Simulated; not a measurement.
Co₃O₄

The calculation's input:

```
crystal:
  lattice:
    - [4.8896005889, -2.8226312848, 0.0022606399]
    - [4.8896005889, 2.8226312848, 0.0022606399]
    - [-3.2607795687, 0.0, 4.6078992527]
  atoms:
    - { symbol: Co, position: [0.0, 0.0, 0.5], spin: 0.13 }
    - { symbol: Co, position: [0.5, 0.0, 0.5], spin: 0.13 }
    - { symbol: Co, position: [0.0, 0.5, 0.5], spin: 0.13 }
    - { symbol: Co, position: [0.3750168638, 0.3750168638, 0.1250299003], spin: 2.31 }
    - { symbol: Co, position: [0.6249831362, 0.6249831362, 0.8749700997], spin: 2.31 }
    - { symbol: Co, position: [0.0, 0.0, 0.0], spin: 0.13 }
    - { symbol: O, position: [0.2375304781, 0.2375304781, 0.7127024156] }
    - { symbol: O, position: [0.7623642152, 0.2127045731, 0.7375376128] }
    - { symbol: O, position: [0.7872954269, 0.2376357848, 0.2624623872] }
    - { symbol: O, position: [0.2376357848, 0.7872954269, 0.2624623872] }
    - { symbol: O, position: [0.2375376454, 0.2375376454, 0.2623705905] }
    - { symbol: O, position: [0.2127045731, 0.7623642152, 0.7375376128] }
    - { symbol: O, position: [0.7624695219, 0.7624695219, 0.2872975844] }
    - { symbol: O, position: [0.7624623546, 0.7624623546, 0.7376294095] }
basis:
  ecutwfc: 420
kpoints:
  mp_grid: { grid: [8, 8, 8] }
hamiltonian:
  xc: pbesol
scf:
  occupations: { method: gaussian, width: 0.01 }
output:
  forces: true
  stress: true
  eigenvalues: true
  populations: true
  write_density: true
  write_potential: true
  elf: true
  volumetric_format: npy
magnetization:
  spin_polarized: true
relax:
  adjacent_minimum: "off"
  f_tol: 0.005
  max_steps: 80
  cell: { stress_tol: 0.05 }
```

Command:

```sh
dft run input.yaml --threads 4 --pin off --max-ram 10240MiB --backend cpu --events-out ev --progress --plain --runs-dir out
```

Below, planes, directions and counts refer to the conventional cell (a = 7.98 Å, b = 7.98 Å, c = 7.98 Å, α = 90.00°, β = 90.00°, γ = 90.00°).

Space group Fd-3m; a cell that goes back to a database of computed crystals (as listed there, or changed since), not necessarily the ambient phase; the SCF solution may not be the lowest one; the program warned that another magnetic order may lie lower; spin-polarised.

Computed with DFT PBEsol, scalar-relativistic, plane waves, PAW.

The density is the valence pseudo-density of a PAW calculation; it isn't the true density close to the nuclei.

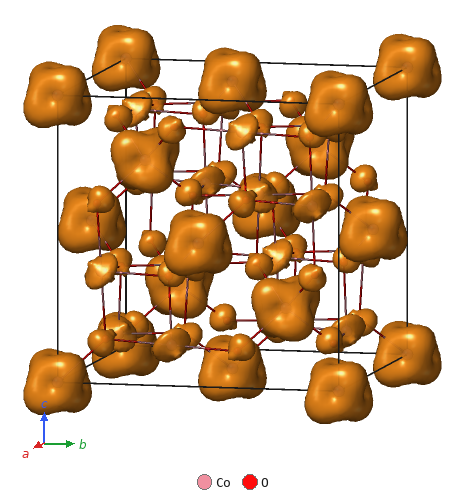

Figure 1. Isosurface of the spin density at +0.08 e/Å³ (orange), seen slightly off an axis. Sticks mark near contacts.

Which atoms carry the moments, and with what signs?

The largest spin moments sit on Co: +2.1 μB (×8) in one cell of 56 atoms, with smaller moments on other sites: Co (up to +0.12 μB) and O (up to +0.08 μB): parallel main moments (a ferromagnetic arrangement) in this solution. The cell of the calculation (14 atoms) carries 6.0 μB of net spin moment.

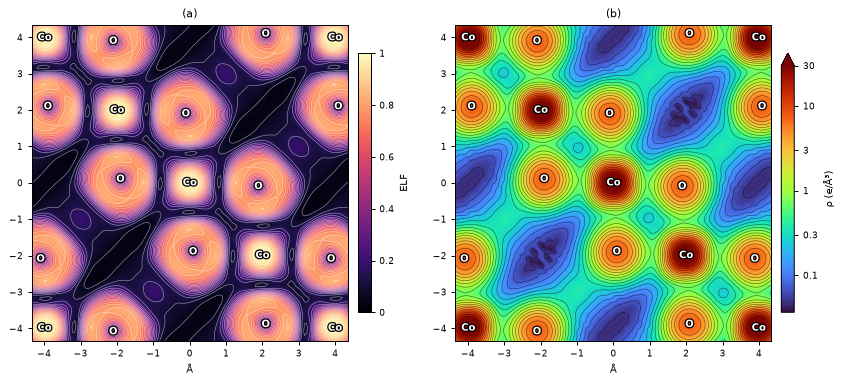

Figure 2. (a) ELF; (b) valence charge density (pseudo) on the (010) plane of the conventional cell.

Interpret the plot.

The plane passes through Co and O nuclei.
Co–O (1.90 Å): ρ is about 0.74 e/Å³ halfway; the ELF peaks at about 0.85 in the valence shell of O, 0.6 Å from its nucleus, and is about 0.20 at the midpoint; no localised pair shows between them.
Between the atoms the lowest density in this plane is 0.04 e/Å³.
The features right at Co lie inside the PAW spheres, where the map follows smoothed inner orbitals and isn't to be read closely.

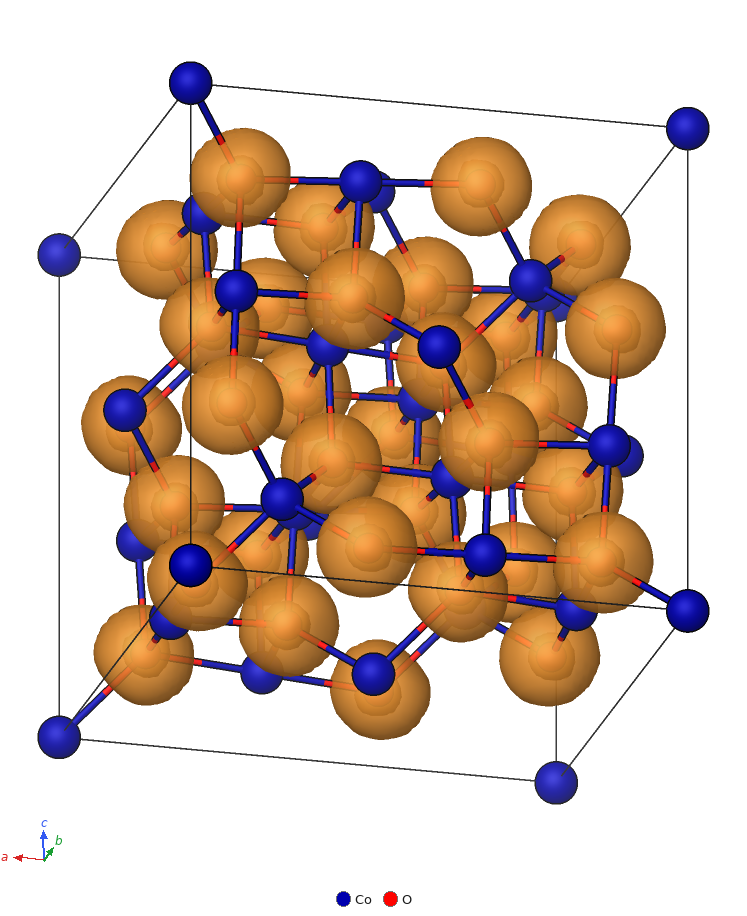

Figure 3. Isosurface of the ELF at 0.7 (orange), seen at an oblique angle. Core shells and regions of very low density are left out. Sticks mark near contacts.

Where are the electrons localised?

The ELF exceeds this value in 32 regions wrapped around O (the valence shell of each), counted in one cell of 56 atoms. Regions shared between cells count once.

The PBEsol cell relaxation behind this (14 atoms in its input) took 4.4 min of wall time on 4 threads of virtual AMD Turin (Zen 5), with a peak memory of 2.6 GiB. The host was shared with other jobs. The program was a development build.
